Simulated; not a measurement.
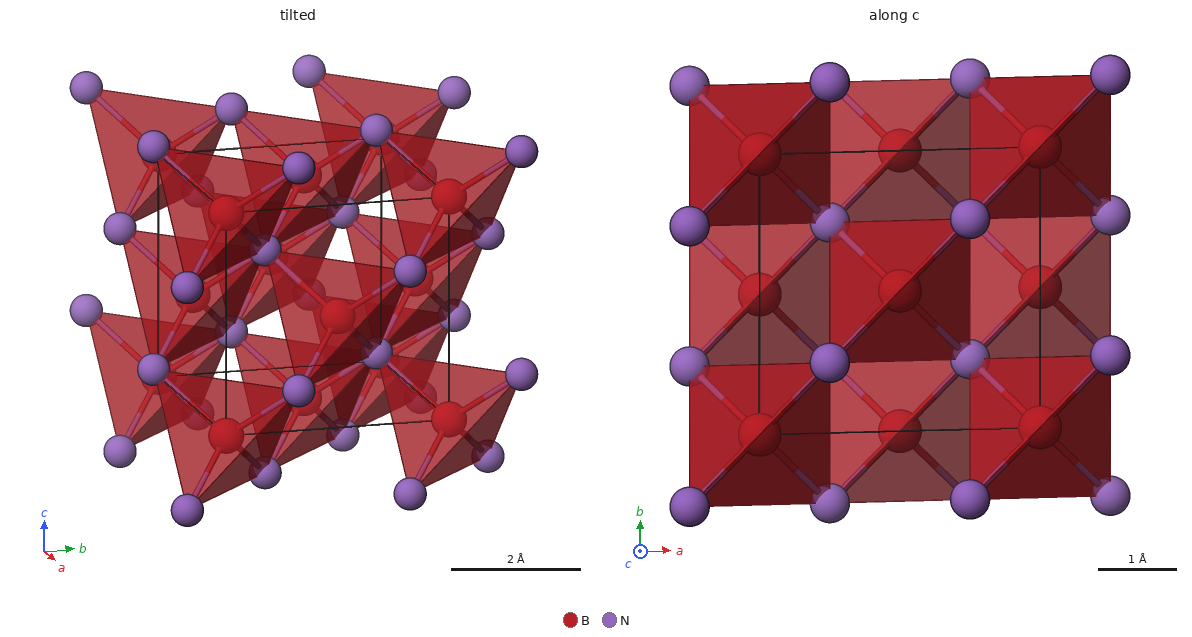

An orthographic polyhedral view of the structure, slightly off an axis and along the c axis. The lines enclose the drawn cell (a repeat of the simulation cell); boundary atoms appear with their images. Some neighbours outside the box are added.

BN, a = 3.610 Å, b = 3.610 Å, c = 3.610 Å, α = 90.00°, β = 90.00°, γ = 88.50°. Strictly the space group is Imm2 (No. 44, within 0.01 Å). It is a distorted form of a face-centred cubic structure, space group F-43m (No. 216) within 0.25 Å: zinc blende (sphalerite type). Origin of the cell: a structure as deposited in the Crystallography Open Database. The cell was then strained or its atoms displaced on purpose. A calculation with the program used it as input.

This one geometry was computed with an electronic-structure code (DFT, plane waves, PAW) at three levels of theory: r2SCAN, HSE06 and PBE. It was relaxed with r2SCAN and then strained.

**Which level gives the highest pressure at this volume, and what does that say about its equilibrium volume?**

Highest: PBE (5.0 GPa), which points to the largest equilibrium volume. Lowest, with the smallest volume: HSE06 (-4.1 GPa). Levels within 0.5 GPa of each other can't be told apart.

**How does the band gap change with the level of theory?**

PBE: a gap of 4.37 eV, indirect; r2SCAN: a gap of 4.89 eV, indirect; HSE06: a gap of 5.70 eV, indirect.

**Collect the results in a table.**

| level | cutoff (eV) | k-mesh of the run's cell | gap (eV) | pressure (GPa) |
| --- | --- | --- | --- | --- |
| r2SCAN | 500 | 12×12×12 | 4.89 | 0.3 |
| HSE06 | 420 | 8×8×8 | 5.70 | -4.1 |
| PBE | 420 | 12×12×12 | 4.37 | 5.0 |

Gaps are taken on the k-mesh or band path of each run.

Wall times with 2 atoms in the input: PBE single point, 1.4 s; r2SCAN single point, 2.6 s; HSE06 single point, 12 s. They ran on 4 threads of Arm Neoverse V1. Launch command: `dft run input.yaml --threads 4 --pin off --max-ram 5529MiB --backend cpu --events-out ev --progress --plain --runs-dir out`. This isn't a like-for-like benchmark. The hosts were shared with other jobs. The program was a development build.
